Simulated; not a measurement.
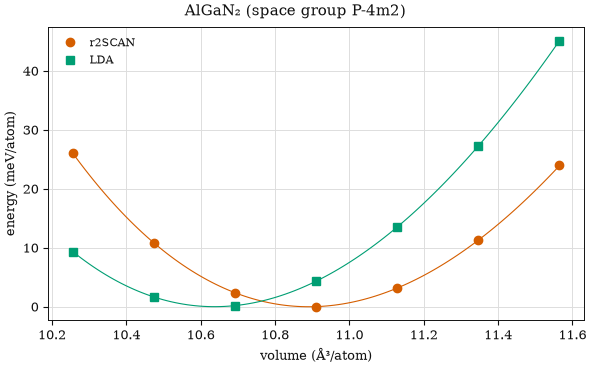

The picture above shows the energy against volume, with one curve for each functional, for AlGaN₂ (space group P-4m2).

Calculation: plane-wave DFT, no spin polarisation; energies at scaled volumes of the given cell, shape and fractions fixed, counted from the fit's minimum, third-order Birch-Murnaghan fit. All runs: no spin polarisation.

| setting | value |
| --- | --- |
| k mesh | 9×9×6 |
| occupations | Fermi–Dirac |
| smearing width | 0.05 eV |
| potentials | built-in PAW |

Settings that differ: r2SCAN: density cutoff 2000 eV, wave cutoff 500 eV; LDA: density cutoff 1680 eV, wave cutoff 420 eV.

Q: Order the curves by fitted equilibrium volume, smallest first.

A: LDA 10.637, r2SCAN 10.891 Å³/atom.

Caveats: the atomic fractions, and in a volume scan the shape, are frozen while scaling, which makes layered, chain and framework solids too stiff.

The computed values:

r2SCAN:
| volume (Å³/atom) | energy (meV/atom) |
| --- | --- |
| 10.26 | 26.01 |
| 10.47 | 10.81 |
| 10.69 | 2.37 |
| 10.91 | 0.02 |
| 11.13 | 3.19 |
| 11.35 | 11.32 |
| 11.56 | 23.96 |

LDA:
| volume (Å³/atom) | energy (meV/atom) |
| --- | --- |
| 10.26 | 9.33 |
| 10.47 | 1.66 |
| 10.69 | 0.17 |
| 10.91 | 4.34 |
| 11.13 | 13.53 |
| 11.35 | 27.30 |
| 11.56 | 45.15 |

Wall-clock times with 4 atoms in the input: LDA single point (7 runs), 2.7 to 3.8 s each; r2SCAN single point (7 runs), 6.1 to 7.7 s each; LDA equation of state, 20 s; r2SCAN equation of state, 48 s. They ran on 2 threads of Arm Neoverse V1. Each time covers all that its run computed. The hosts were shared, and the program was a development build.
